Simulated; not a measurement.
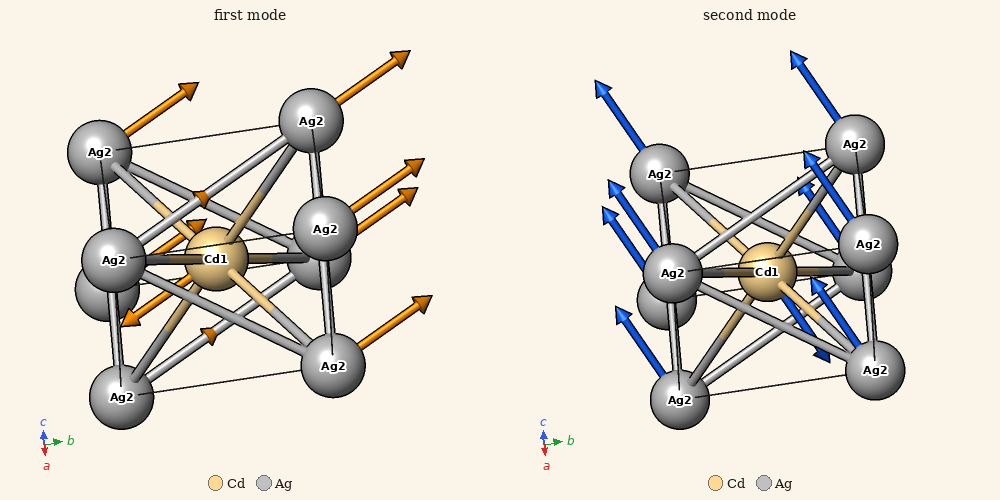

The system is CdAg (R-3m, No. 166; 2 atoms in the cell); the picture shows the reference structure; its two panels give the patterns of the first and the second mode as arrows. The energy is mapped over two normal modes frozen in (zone-centre modes of the 2-atom cell of this scan). The first coordinate is: amplitude of mode 4 (81 cm⁻¹), largest displacement; the second: amplitude of mode 5 (81 cm⁻¹), largest displacement. Nothing is relaxed (the cell and all other modes fixed). The grid has 5 × 5 points; 8 points were computed and 13 follow by symmetry. At 4 points there is no value. Points are written as (first, second). All energies are given in eV per cell relative to the lowest grid point. Level of theory: DFT LDA, scalar-relativistic, plane waves, PAW. Settings: cutoff 420 eV, k-mesh 18×18×18, gaussian smearing 0.15 eV, no spin polarisation.

Its coordinates:

```xyz
2
Lattice="1.4727 0.8503 4.6394 -1.4727 0.8503 4.6394 0.0000 -1.7005 4.6394" Properties=species:S:1:pos:R:3 pbc="T T T"
Cd    0.0000    0.0000    6.9591
Ag    0.0000    0.0000    0.0000
```

The input of one point:

```yaml
crystal:
  lattice:
    - [1.4726800775, 0.8502522392, 4.6393776834]
    - [-1.4726800775, 0.8502522392, 4.6393776834]
    - [0.0, -1.7005044783, 4.6393776834]
  atoms:
    - { symbol: Cd, position: [0.5, 0.5, 0.5] }
    - { symbol: Ag, position: [0.0, 0.0, 0.0] }
basis:
  ecutwfc: 420
kpoints:
  mp_grid: { grid: [18, 18, 18] }
hamiltonian:
  xc: lda
  pseudopotentials: { kind: paw }
scf:
  occupations: { method: gaussian, width: 0.15 }
output:
  forces: true
  stress: true
  eigenvalues: true
```

Range: amplitude of mode 4 (81 cm⁻¹), largest displacement from −0.343 to 0.343 Å; amplitude of mode 5 (81 cm⁻¹), largest displacement from −0.343 to 0.343 Å.

**What landscape does the calculation give?**

The lowest grid point is at (0.000 Å, 0.000 Å). It is the only kind of minimum in the scanned range. The highest grid point, (−0.343 Å, −0.343 Å), lies 0.454 eV above the lowest.

```csv
"second ↓, first →",−0.343,−0.172,0.000,0.172,0.343
0.343,0.454,0.313,0.263,0.313,0.454
0.172,0.319,–,0.072,–,0.319
0.000,0.260,0.072,0.000,0.072,0.260
−0.172,0.319,–,0.072,–,0.319
−0.343,0.454,0.313,0.263,0.313,0.454
```

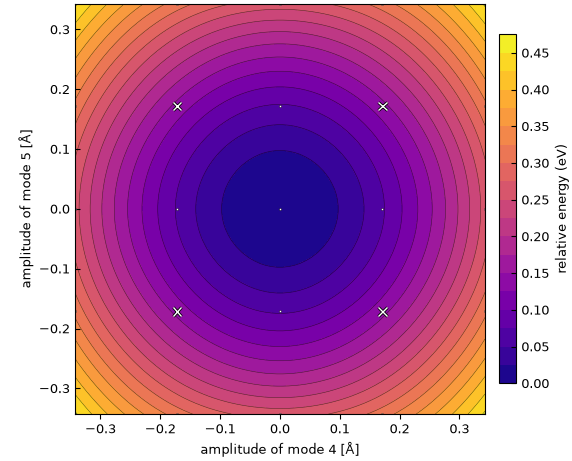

Drawn: filled contours, crosses at grid points without a value, dots at the grid points. Between grid points the surface is interpolated.

The whole map (8 points run) took 30 min on 1 thread of Arm Neoverse N1, with other jobs on the host.
